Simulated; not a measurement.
# Ti48SeO7 (charge +1): single-point calculation (part 2 of 3)

Ti48SeO7 (defect cell, 56 atoms in the cell, total charge +1); DFT PBE, scalar-relativistic, plane waves, PAW, spin-polarised; cutoff 420 eV, 3×3×1 k-mesh, Gaussian smearing of 0.05 eV, collinear spins. The structure derives from an entry of the Crystallography Open Database.

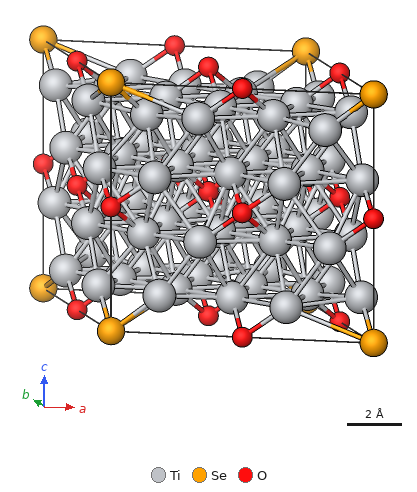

The input geometry (ball-and-stick view of the cell of the calculation, seen slightly off an axis). An atom can appear more than once, as a periodic image.

**Output, continued**
```
Per-site moments (μB) at R_I (Å): [(-4.48578223825507e-6, 0.980486240287495), (1.0942690966112739e-5, 0.8630606076402135), (-1.0124201932176274e-5, 0.8583051708703634), (-1.1071205165640629e-5, 0.86992917023749), (-2.4447914104421697e-6, 0.8699065027459421), (-4.542748298548812e-6, 0.8346111547942141), (-1.0027982313046339e-5, 0.8581883259381722), (-1.1090962511134843e-5, 0.8700687647832203), (-4.88502106639619e-6, 0.9806456997447227), (1.0804641169548239e-5, 0.8632860549345519), (-2.4103637209014747e-6, 0.8703588155844946), (-4.743063190532502e-6, 0.8341973052810446), (-1.072101357441097e-5, 0.8584232106108834), (-1.1774455340051479e-5, 0.8699510171671708), (-1.0192271377505454e-5, 0.8582545069006303), (-1.1520611385251565e-5, 0.8700470813132019), (-2.922551953337393e-6, 0.8697772429191974), (-5.1619971090312135e-6, 0.8338791745894897), (-1.0743306789617587e-5, 0.8584007086826151), (-1.1663169685628662e-5, 0.8700349995749345), (-1.035744589682956e-5, 0.8582226753159721), (-1.146552263480004e-5, 0.8702161315993416), (-5.059118766385081e-6, 0.981631800279907), (1.049745430099406e-5, 0.8627866754917617), (-4.880379311941945e-6, 0.8342919650297952), (-2.5063868485647537e-6, 0.8699570956567709), (1.0577857265471186e-5, 0.8631867306658414), (-5.004794482429487e-6, 0.9821112942455825), (-1.1599947075745836e-5, 0.869890086496844), (-1.0484836360009389e-5, 0.8582222889791543), (-1.1827750784552043e-5, 0.8699925372132876), (-1.078663856702884e-5, 0.8584044189553227), (-4.549676506142525e-6, 0.8339340378751733), (-2.335396580727166e-6, 0.8702710494520237), (-1.117831228969722e-5, 0.8700895422862108), (-1.0001739934136816e-5, 0.8583633499564088), (1.0984133227056e-5, 0.8631252028633545), (-4.651144120374411e-6, 0.9821349302859433), (-1.0985793193087921e-5, 0.8703353528984963), (-9.963750348406062e-6, 0.8588518855817567), (1.0766630893182878e-5, 0.8632184569586645), (-4.839638418276955e-6, 0.9812066302730837), (-1.1321016963280592e-5, 0.8699038450884955), (-1.0436489316326606e-5, 0.8586429037539928), (-1.1495943711928804e-5, 0.8700977422736177), (-1.0592723391414266e-5, 0.8582640728428936), (-5.079812190144214e-6, 0.8345527662268561), (-2.6265834240101453e-6, 0.8700332132460242), (3.2775816502307046e-7, 0.980486240287495), (-1.1718501793055885e-6, 0.8627866754917617), (6.618645593161153e-8, 0.8582226753159721), (2.986168976437047e-7, 0.8341973052810446), (9.361330641060613e-8, 0.8582640728428936), (3.244210164565534e-7, 0.8339340378751733), (6.388179305632068e-8, 0.8581883259381722), (3.2609539857867785e-7, 0.8338791745894897)]
Free energy (F): -129460.844120 eV
Harris-Foulkes:  -129460.844120 eV  (|F-HF|=1.13e-8)
Internal energy: -129460.786060 eV  (E = F + TS)
E sigma→0 (E₀):  -129460.815090 eV
Entropy (-TS):   -0.058060 eV (-1.037 meV/atom)
Fermi energy:    13.666070 eV
--- Per-component energies (eV) ---
  E_band       = -7610.213176
  E_kinetic    = 14440.146839
  E_local      = -43427.655760  (includes V_loc(G=0)·N_el)
  E_nonlocal   = 109.867300
  E_hartree    = 18056.115830
  E_xc         = -5308.623013
  E_vxc        = -6624.731881  (∫ρ·V_xc dr)
  E_paw        = -53295.155586  (= ΣΔE_a)
  E_vpaw       = -8220.093242  (= ΣTr[D̂ρ^β])
  E_aug_tail   = 0.021848  (compensation charges beyond the density's cutoff)
  E_ewald      = -60035.503518
  E_smearing   = -0.058060  (= −TS)
  E_closure    = -0.000000  (closes the sum)
  E_deformation_potential = 22.934830  (in the stress; not in F)
  Σ components = -129460.844120   (vs F -129460.844120, Δ=0.00e0)
--- Forces (eV/Å), atoms counted from 1 ---
  atom   1  Ti     0.01373477     0.00834887     0.02762891
  atom   2  Ti    -0.02431842     0.00690735     0.00989239
  atom   3  Ti    -0.01188580    -0.00830638     0.03561880
  atom   4  Ti     0.00718381     0.00636493     0.02288024
  atom   5  Ti     0.00399964    -0.00148357     0.02348870
  atom   6  Ti     0.01015192     0.00574919     0.01878320
  atom   7  Ti    -0.00235938     0.00570249     0.02738616
  atom   8  Ti     0.00137356    -0.01167609     0.03136656
  atom   9  Ti    -0.00193688     0.00518088     0.01864108
  atom  10  Ti     0.01828488    -0.02774381     0.01658251
  atom  11  Ti    -0.00310763     0.00100612     0.01768307
  atom  12  Ti    -0.00133984     0.01347433     0.02065234
  atom  13  Ti    -0.00911449    -0.01450947     0.02633862
  atom  14  Ti     0.00615960     0.00916571     0.02875054
  atom  15  Ti     0.00294035     0.00709869     0.03156187
  atom  16  Ti    -0.01048077    -0.00065532     0.03719121
  atom  17  Ti    -0.00681121    -0.01642077     0.03045423
  atom  18  Ti    -0.00635451    -0.01429576     0.02628264
  atom  19  Ti     0.00132245     0.00473061     0.03639407
  atom  20  Ti     0.00776667    -0.01400755     0.03357515
  atom  21  Ti     0.01405936     0.00009480     0.02863556
  atom  22  Ti    -0.00834219    -0.00324025     0.03071899
  atom  23  Ti     0.00026284    -0.00056846     0.02844336
  atom  24  Ti     0.00217321     0.02907848     0.00347640
  atom  25  Ti     0.00383035    -0.00839491    -0.02564901
  atom  26  Ti     0.00898097    -0.00078952    -0.01681019
  atom  27  Ti    -0.01884597     0.02380142    -0.00356851
  atom  28  Ti    -0.00438111     0.00419917    -0.02103526
  atom  29  Ti     0.01362881    -0.00435872    -0.02024400
  atom  30  Ti    -0.00147242     0.00448415    -0.03199601
  atom  31  Ti     0.00271306    -0.00831659    -0.03088148
  atom  32  Ti     0.00540309     0.00706831    -0.03814442
  atom  33  Ti    -0.01591013     0.00667429    -0.02385057
  atom  34  Ti    -0.00854668    -0.00099726    -0.01957277
  atom  35  Ti    -0.00732133     0.00852717    -0.02892874
  atom  36  Ti     0.00262144    -0.00755028    -0.03423820
  atom  37  Ti     0.02610942    -0.00369337    -0.00088926
  atom  38  Ti     0.01031334    -0.01344215    -0.02366215
  atom  39  Ti    -0.00195867    -0.00841403    -0.02680952
  atom  40  Ti     0.01243747     0.00564861    -0.02970142
  atom  41  Ti    -0.01287749    -0.01795204    -0.01243715
  atom  42  Ti    -0.00432945     0.00146242    -0.01970230
  atom  43  Ti     0.01406559    -0.00288944    -0.02424659
  atom  44  Ti    -0.01190911    -0.00921234    -0.03818919
  atom  45  Ti    -0.00667074     0.00757776    -0.02636444
  atom  46  Ti    -0.00054163    -0.01051554    -0.02884126
  atom  47  Ti     0.00942061     0.00954845    -0.01782792
  atom  48  Ti    -0.00369050     0.01243018    -0.01836785
  atom  49  Se    -0.01576532    -0.00997136    -0.03650081
  atom  50  O      0.00084294     0.00566381    -0.00278209
  atom  51  O     -0.00408788     0.00880251    -0.00508965
  atom  52  O     -0.00239566    -0.00778257    -0.00349539
  atom  53  O     -0.00598558    -0.00030727    -0.00181182
  atom  54  O      0.01417168     0.00590668     0.00672763
  atom  55  O     -0.00351177     0.00212274    -0.00252172
  atom  56  O      0.00226060     0.01075454    -0.00504726
  max |Σ_I F_I| component: 7.99e-5 eV/Å
--- Band table (eV; the first three rows and the last of 10) ---
  k-point 0 ↑: bands = ["-43.0718", "-43.0501", "-43.0489", "-43.0476", "-43.0453", "-43.0451", "-43.0106", "-42.9830", "-42.9759", "-42.9723", ... 171 levels left out ..., "-18.9651", "-18.9629", "-18.9625", "-18.9522", "-18.9518", "-18.9446", "-18.9445", "-18.9407", "-18.9398", "-18.9375", "-18.9374", "-18.9190", "-18.9121", "-18.9120", "-18.8999", "-18.8998", "-6.8942", "-6.8825", "-6.8817", "-6.8358", "-6.8257", "-6.8215", "-6.8192", "-0.9503", "6.4912", "6.5393", "6.5564", "6.5570", "6.6945",
      "6.6946", "6.6957", "6.7127", "6.7135", "6.7319", "6.7589", "6.7592", "6.7604", "6.7716", "6.7720", "6.7763", "6.8342", "6.8346", "6.8516", "6.8786", "6.8791", "8.1305", "8.1312", "8.1666", "8.5160", "10.3135", "10.4672", "10.4677", "10.5568", "10.5674", "10.7120", "10.7122", "10.7277", "11.0988", "11.1249", "11.1253", "11.3127", "11.3131", "11.3497", "11.4868", "11.5257", "11.5261", "11.5833", "11.5838", "11.6596",
      "11.6796", "11.6797", "11.7913", "11.9769", "12.0226", "12.0229", "12.0844", "12.1704", "12.1920", "12.1923", "12.2276", "12.2291", "12.2483", "12.2488", "12.3371", "12.3389", "12.3705", "12.3707", "12.3851", "12.3854", "12.5541", "12.6443", "12.6678", "12.7005", "12.7014", "12.7035", "12.7040", "12.7345", "12.7393", "12.7412", "12.7417", "12.7490", "12.7491", "12.7630", "12.8006", "12.8010", "12.8519", "12.8523", "12.8564", "12.8604",
      "13.0234", "13.0240", "13.0509", "13.0969", "13.0970", "13.1068", "13.1309", "13.1316", "13.1546", "13.1552", "13.2079", "13.2082", "13.2153", "13.2346", "13.2990", "13.3442", "13.3445", "13.3672", "13.3676", "13.3962", "13.4597", "13.4598", "13.5194", "13.5205", "13.5598", "13.5652", "13.5654", "13.6049", "13.7042", "13.8126", "13.8448", "13.8450", "14.0194", "14.0443", "14.0446", "14.0618", "14.0621", "14.1911", "14.1922", "14.2455",
      "14.3355", "14.3359", "14.3499", "14.4291", "14.4301", "14.4305", "14.4364", "14.4370", "14.4562", "14.4569", "14.4586", "14.5301", "14.5768", "14.5771", "14.5837", "14.7049", "14.7057", "14.7114", "14.7167", "14.7341", "14.7349", "14.7603", "14.7607", "14.8238", "14.8376", "14.8789", "14.8795", "14.9060", "14.9062", "14.9070", "15.0310", "15.0316", "15.0806", "15.0811", "15.1260", "15.1460", "15.1730", "15.1732", "15.2010", "15.2107",
      "15.2111", "15.2184", "15.3336", "15.3387", "15.3390", "15.3443", "15.3519", "15.3680", "15.3681", "15.4155", "15.4158"]
  k-point 1 ↑: bands = ["-43.0666", "-43.0550", "-43.0512", "-43.0468", "-43.0457", "-43.0445", "-43.0091", "-42.9870", "-42.9784", "-42.9744", ... 171 levels left out ..., "-18.9599", "-18.9595", "-18.9574", "-18.9559", "-18.9502", "-18.9466", "-18.9426", "-18.9418", "-18.9360", "-18.9342", "-18.9333", "-18.9218", "-18.9159", "-18.9142", "-18.9097", "-18.9007", "-6.8909", "-6.8844", "-6.8820", "-6.8346", "-6.8265", "-6.8223", "-6.8199", "-0.9504", "6.5480", "6.5685", "6.5884", "6.6032", "6.6657",
      "6.6877", "6.7007", "6.7043", "6.7188", "6.7347", "6.7451", "6.7556", "6.7581", "6.7700", "6.7727", "6.7808", "6.7879", "6.8210", "6.8260", "6.8435", "6.8554", "8.0485", "8.1118", "8.1538", "8.8827", "9.6432", "10.2245", "10.2840", "10.5859", "10.5983", "10.8620", "11.0263", "11.0617", "11.0655", "11.1432", "11.2084", "11.3327", "11.3643", "11.4663", "11.5456", "11.5543", "11.6442", "11.6581", "11.6788", "11.7229",
      "11.7337", "11.8343", "11.8710", "12.0148", "12.0309", "12.0357", "12.0769", "12.0794", "12.1204", "12.1217", "12.1626", "12.2008", "12.2039", "12.2112", "12.2200", "12.2539", "12.2984", "12.3205", "12.3570", "12.3978", "12.4043", "12.4132", "12.4184", "12.4521", "12.4660", "12.4981", "12.5441", "12.6707", "12.6851", "12.6970", "12.7353", "12.7592", "12.8460", "12.8470", "12.8708", "12.9152", "12.9251", "12.9542", "13.0142", "13.0215",
      "13.0456", "13.0680", "13.0723", "13.0964", "13.1408", "13.1544", "13.1635", "13.1691", "13.1881", "13.1982", "13.2097", "13.2233", "13.2651", "13.2785", "13.2873", "13.3083", "13.3190", "13.3531", "13.4212", "13.4539", "13.5163", "13.5378", "13.5548", "13.5827", "13.5933", "13.6124", "13.6520", "13.6644", "13.7363", "13.8187", "13.9392", "13.9955", "14.0225", "14.0394", "14.1064", "14.1122", "14.1490", "14.1620", "14.1878", "14.1886",
      "14.2158", "14.2936", "14.3045", "14.3778", "14.4202", "14.4327", "14.4355", "14.4771", "14.4936", "14.5121", "14.5375", "14.5412", "14.5589", "14.5722", "14.5972", "14.6305", "14.6421", "14.6900", "14.7212", "14.7274", "14.7652", "14.7755", "14.8027", "14.8144", "14.8249", "14.8335", "14.8552", "14.8569", "14.8996", "14.9064", "14.9392", "14.9501", "14.9740", "14.9925", "15.0128", "15.0485", "15.0501", "15.0807", "15.1469", "15.1658",
      "15.1840", "15.2029", "15.2479", "15.2665", "15.2947", "15.3063", "15.3299", "15.3593", "15.3771", "15.4009", "15.4070"]
```

The run behind this (56 atoms in its input) needed 7.3 min (wall time) on 8 threads of Arm Neoverse V2, with a peak memory of 11 GiB. Command: `dft run input.yaml --threads 8 --pin off --max-ram 16384MiB --backend cpu --events-out ev --progress --plain --runs-dir out`. The host was shared, and the program was a development build.
